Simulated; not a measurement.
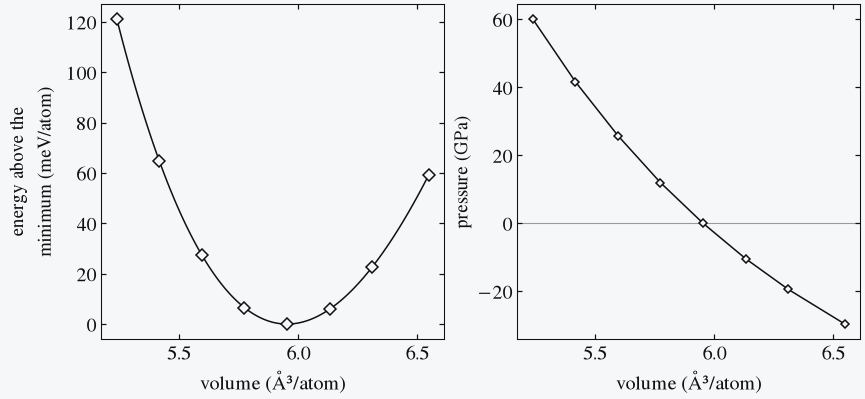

The figure shows the energy above the minimum and pressure against volume for BN, space group F-43m (No. 216).

Cell as given: a = 2.563 Å, b = 2.563 Å, c = 2.563 Å, α = 60.00°, β = 60.00°, γ = 60.00°; 2 atoms.

Computed with an electronic-structure code: third-order Birch-Murnaghan fit to density functional energies at scaled volumes of the given relaxed cell, shape and atoms relaxed at each volume (as far as symmetry leaves them free); energies count from the fitted minimum; plane waves with PAW datasets, Γ-centred k mesh. Level: PBE, no spin polarisation.

wave cutoff 420 eV; k mesh 12×12×12; occupations Gaussian; smearing width 0.02 eV.

Question: How stiff is the solid, and where is its volume at rest?

Answer: A third-order Birch–Murnaghan fit gives V0 = 5.95 Å³/atom, B0 = 371 GPa and B′ = 3.7.

Question: How does the pressure vary with volume?

Answer: It falls from 59.98 GPa at volume 5.239 Å³/atom to −29.65 GPa at 6.548 Å³/atom, and changes sign near 5.95 Å³/atom.

Wall-clock times with 2 atoms in the input, where recorded: PBE single point (7 runs), 0.96 to 1.5 s each; PBE cell relaxation, 5 s. They ran on one thread of Arm Neoverse V1. The times give a sense of scale, and aren't a controlled comparison. The hosts were shared, and the program was a development build.
